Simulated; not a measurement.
System: BaBrF, space group P4/nmm, 6 atoms in the cell.

```cif
data_structure
_symmetry_space_group_name_H-M 'P 1'
_symmetry_Int_Tables_number 1
_cell_length_a 4.5080
_cell_length_b 4.5080
_cell_length_c 7.4410
_cell_angle_alpha 90.000
_cell_angle_beta 90.000
_cell_angle_gamma 90.000
_cell_volume 151.22
loop_
_atom_site_label
_atom_site_type_symbol
_atom_site_fract_x
_atom_site_fract_y
_atom_site_fract_z
_atom_site_occupancy
Ba1 Ba 0.00000 0.50000 0.80890 1
Ba2 Ba 0.50000 0.00000 0.19110 1
Br1 Br 0.00000 0.50000 0.35030 1
Br2 Br 0.50000 0.00000 0.64970 1
F1 F 0.50000 0.50000 0.00000 1
F2 F 0.00000 0.00000 0.00000 1
```

Level of theory: r2SCAN, built-in PAW, no spin polarisation, no spin-orbit coupling, 6×6×4 k mesh, 500 eV cutoff.

What does the calculation give for the electronic structure? The path is Γ–X–M–Γ–Z–R–A–Z|X–R|M–A.

An insulator. The gap along this path is 5.38 eV and direct: both edges lie at Γ. At Z the top valence band lies only 0.06 eV lower. Two bands meet at the valence-band top at Γ: it is doubly degenerate (spin aside). The next level lies only 0.04 eV lower. The top valence band spans 0.4 eV and the lowest conduction band 2.2 eV. The direct gaps are 7.86 eV at A, 6.85 eV at X and 7.24 eV at M.

Spin-orbit coupling is left out, which matters for Br. The PAW data sets were made with another functional. LDA, GGA and most meta-GGA functionals understate gaps.

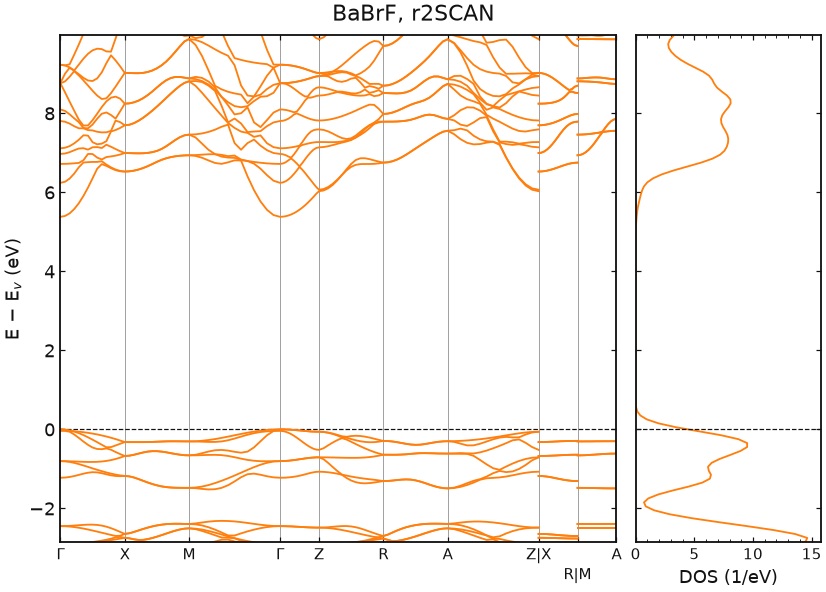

Band structure and density of states. Energies are counted from the top of the valence band. The DOS curve is built from the levels of the k mesh with Gaussians 0.55 eV wide, which also blur the band edges; ripples of that width can come from the mesh.

Time and hardware: the r2SCAN band structure behind this (6 atoms in its input) took 26 s on 2 threads of Arm Neoverse V2, with a peak memory of 0.89 GiB. Launch command: `dft run input.yaml --threads 2 --pin off --max-ram 5632MiB --backend cpu --events-out ev --progress --plain --runs-dir out`. The host was shared, and the program was a development build.
